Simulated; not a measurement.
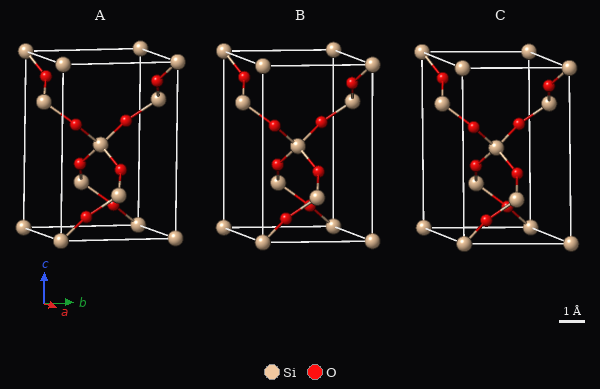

3 geometries from one relaxation of a crystal of SiO2 (set up in P1), in shuffled order. The picture is a ball-and-stick view of the cell of the calculation, seen slightly off an axis.

Case: cell sheared at random, sigma 0.03, atoms nudged by 0.01 Å; relaxed back.

The calculation used DFT PBEsol, scalar-relativistic, plane waves, PAW. Settings: plane-wave cutoff 420 eV; k-point mesh 4 × 4 × 4; occupations gaussian; smearing width 0.05 eV; no spin polarisation; cell and atoms relaxed; force threshold 0.01 eV/Å; at most 80 steps.

Q: Order the frames from highest to lowest energy.

A: C, B, A. They are steps 0, 1, 9, at +131 meV per atom, +45.1 meV per atom relative to the last. Over 6 accepted moves (9 points after the start) the energy falls by 131 meV per atom. The largest force component goes from 4.2 to 0.00062 eV/Å. Pressure: 1.99 GPa at the start and 0.01 GPa at the end. At 3 points the geometry stayed and the basis and grid were re-selected for the new cell (energy shift of 3.6 meV per atom at most each time). The largest move relative to the cell is that of an O atom, 0.026 Å along [2 −3 2]. Largest moves by element: O 0.026 Å, Si 0.018 Å. The drawn cell changes as follows: a 5.345 → 4.982 Å (−6.8 %), b 4.641 → 4.981 Å (+7.3 %), c 7.304 → 7.337 Å (+0.4 %), α 92.2° → 90.0°, β 91.8° → 90.0°, γ 89.6° → 90.0°; the volume changes by +0.6 %. Some distances before and after: O–Si 1.517 → 1.620 Å, O–Si 1.707 → 1.620 Å, O–Si 1.539 → 1.620 Å, O–Si 1.677 → 1.620 Å. Bond angles that change, for instance: Si–O–Si 139.5° → 145.4°, O–Si–O 102.8° → 108.7°, O–Si–O 113.5° → 108.7°. The space group (tolerance 0.01 Å) goes from P1 (No. 1) to I-42d (No. 122). Cost: 2.8 min on 2 threads of Arm Neoverse V1, with other jobs on the host, peak memory 0.52 GiB.
